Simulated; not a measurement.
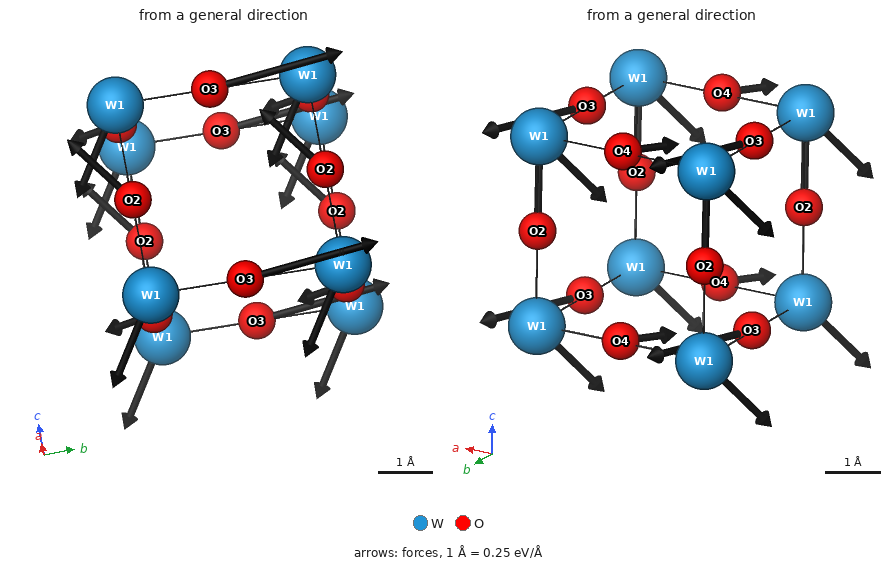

The image is a spheres-only drawing of a crystal, viewed from two general directions. The wireframe shows the simulation cell. The arrows are the computed forces on the atoms.

System: WO$_{3}$. Electronic-structure method: DFT PBE, scalar-relativistic, plane waves, PAW. Parameters: plane waves up to 420 eV, k-grid 8×8×8, Gaussian smearing of 0.02 eV, no spin polarisation.

Is this an equilibrium geometry?

Answer. No. The atoms still feel forces of up to about 0.58 eV/Å, far above a usual threshold of 0.01 to 0.03 eV/Å.

Name the atom under the greatest force.

Answer. O3, about 0.58 eV/Å.

How large is the mean force on each element?

Answer. Mean magnitudes: about W 0.36 eV/Å, O 0.38 eV/Å.

Its origin is a structure listed in the Materials Project. The cell was then strained or its atoms displaced on purpose. An electronic-structure calculation with the program was run on it.

Cost: the PBE single point behind this (4 atoms in its input) took 46 s (wall time) on one thread (processor not recorded). Launch command: `dft run input.yaml --threads 1 --pin off --max-ram 1331MiB --backend cpu --events-out ev --progress --plain --runs-dir out`. The program was a development build.
